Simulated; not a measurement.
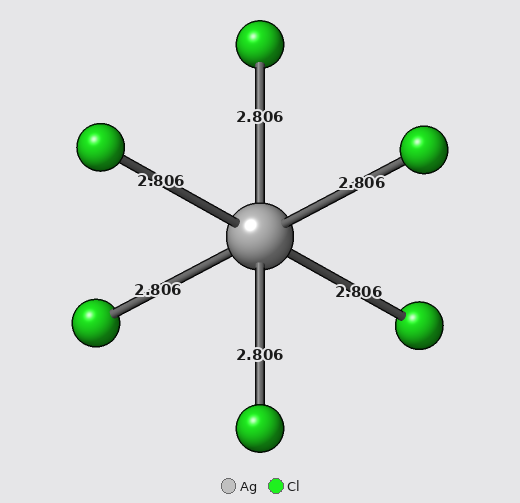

The surroundings of site Ag1 (at 0.000, 0.000, 0.000) in AgCl (Fm-3m, No. 225), with bond lengths in Å.

The cell is taken from the geometry relaxed with DFT PBE, scalar-relativistic, plane waves, PAW.

```xyz
8
Lattice="5.6121 0.0000 0.0000 0.0000 5.6121 0.0000 0.0000 0.0000 5.6121" Properties=species:S:1:pos:R:3 pbc="T T T"
Ag    0.0000    0.0000    0.0000
Cl    2.8060    0.0000    0.0000
Ag    0.0000    2.8060    2.8060
Cl    2.8060    2.8060    2.8060
Ag    2.8060    0.0000    2.8060
Cl    0.0000    0.0000    2.8060
Ag    2.8060    2.8060    0.0000
Cl    0.0000    2.8060    0.0000
```

Bond valence s = exp((R0 − d)/b), R0 fitted to published crystal structures with b = 0.37 Å; R0 in Å: Ag+–Cl 2.090.

Question: Calculate the bond-valence sum of Ag1 from the bonds drawn.

Answer: 6 × 0.144 = 0.87 v.u., against a formal valence of 1: underbonded (bonds long for this ion) by 0.13.

Question: And over the whole structure?

Answer:
| site | x, y, z | formal valence | bond-valence sum | difference |
| --- | --- | --- | --- | --- |
| Ag1 | 0.000, 0.000, 0.000 | +1 | 0.87 | -0.13 |
| Cl1 | 0.500, 0.000, 0.000 | −1 | 0.87 | -0.13 |

These sums include all anions within 5 Å. The global instability index (root mean square of the differences over all atoms) is 0.13 v.u.: moderate strain, common in real structures. Cells relaxed with PBE tend to have slightly long bonds, which would lower such sums; a cell held at other lengths needn't follow.

The PBE cell relaxation behind this (2 atoms in its input) needed 9.5 s on one thread of Intel Xeon Platinum 8488C (Sapphire Rapids). Command: `dft run input.yaml --threads 1 --pin off --max-ram 2048MiB --backend cpu --events-out ev --progress --plain --runs-dir out`. The host was shared, so the time is rough. The program was a development build.
